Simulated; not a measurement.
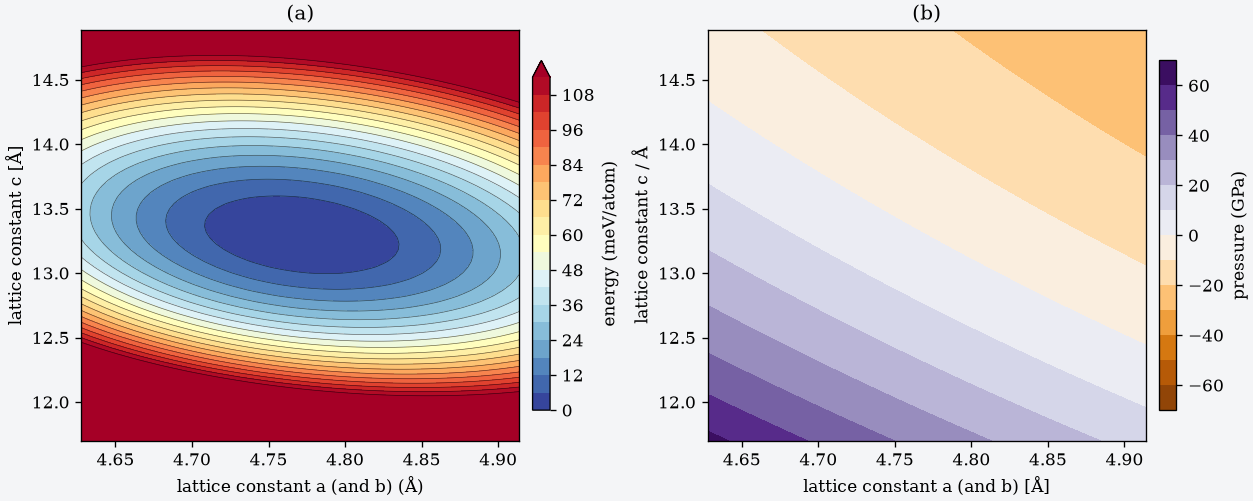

Al₂O₃ (R-3, No. 148; 10 atoms in the cell). The energy is mapped over the lattice constants a and c of the conventional cell. The first coordinate is: lattice constant a (and b); the second: lattice constant c. Nothing is relaxed (fractional coordinates fixed). Grid: 7 × 7 points. All energies are given in meV/atom relative to the lowest grid point. The calculation used DFT LDA, scalar-relativistic, plane waves, PAW. Settings: cutoff 520 eV, k-mesh 6×6×6, gaussian smearing 0.05 eV, no spin polarisation.

Panel (a) is the energy and panel (b) the computed pressure on the same grid.

The picture shows filled contours, one colour for all values above the top of the scale. Between grid points the surface is interpolated.

How does the pressure vary over the map, and what is it at the lowest grid point?

Answer. It runs from −28 GPa at lattice constant a (and b) = 4.914 Å, lattice constant c = 14.89 Å to 63 GPa at lattice constant a (and b) = 4.628 Å, lattice constant c = 11.70 Å. At the lowest grid point, lattice constant a (and b) = 4.771 Å, lattice constant c = 13.29 Å, it is 0 GPa.

PAW datasets: the set soft_1.

Cost: a run of the calculation behind this (10 atoms in its input) took 8.6 min of wall time on 2 threads of Arm Neoverse N1. The command was `dft run input.yaml --threads 2 --pin off --max-ram 4096MiB --backend cpu --events-out ev --progress --plain --runs-dir out`. The host was shared with other jobs. The program was a development build.
